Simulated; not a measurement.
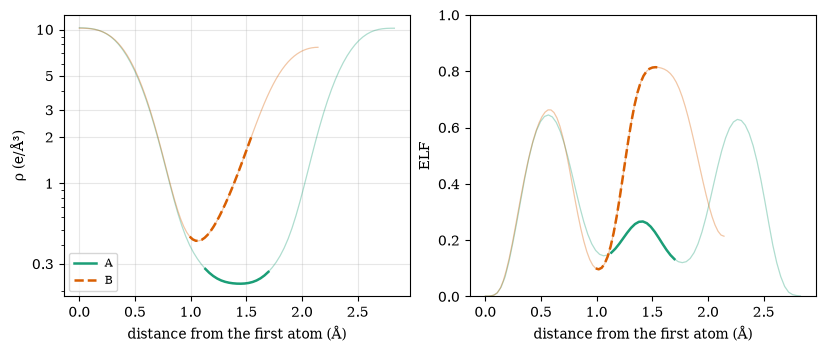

Ti$_{3}$O (slab). Valence charge density (pseudo) and electron localisation function along straight lines between neighbouring atoms. Thin, pale parts lie inside the atomic spheres.

Computed without spin polarisation.

Level of theory: DFT PBE, scalar-relativistic, plane waves, PAW.

The density is the valence pseudo-density of a PAW calculation; it isn't the true density close to the nuclei.

```yaml
crystal:
  lattice:
    - [2.97897, 0.00000, 0.00000]
    - [-1.48949, 2.57986, 0.00000]
    - [0.00000, 0.00000, 26.85785]
  atoms:
    - { symbol: Ti, position: [0.66667, 0.33333, 0.27925] }
    - { symbol: Ti, position: [0.33333, 0.66667, 0.36292] }
    - { symbol: O, position: [0.00000, 0.00000, 0.41054] }
    - { symbol: Ti, position: [0.66667, 0.33333, 0.45816] }
    - { symbol: Ti, position: [0.33333, 0.66667, 0.54184] }
    - { symbol: O, position: [0.00000, 0.00000, 0.58946] }
    - { symbol: Ti, position: [0.66667, 0.33333, 0.63708] }
    - { symbol: Ti, position: [0.33333, 0.66667, 0.72075] }
```

Question: Which curve belongs to which contact (Ti–O and Ti–Ti)? The first atom named is at distance zero.

Answer: Curve A: Ti–Ti (2.83 Å): ρ at the midpoint is about 0.22 e/Å³; the ELF is about 0.25 at the midpoint (no localised pair shows between them). Curve B: Ti–O (2.14 Å): ρ at the midpoint is about 0.42 e/Å³; the ELF peaks at about 0.80 in the valence shell of O, 0.6 Å from its nucleus, and is about 0.10 at the midpoint: no shared electron pair shows on this line.

Run time: the PBE single point behind this (8 atoms in its input) took 34 s (wall time) on one thread of Arm Neoverse V2, with a peak memory of 0.44 GiB. The command was `dft run input.yaml --threads 1 --pin off --max-ram 2560MiB --backend cpu --events-out ev --progress --plain --runs-dir out`. The host was shared, so the time is rough. The program was a development build.
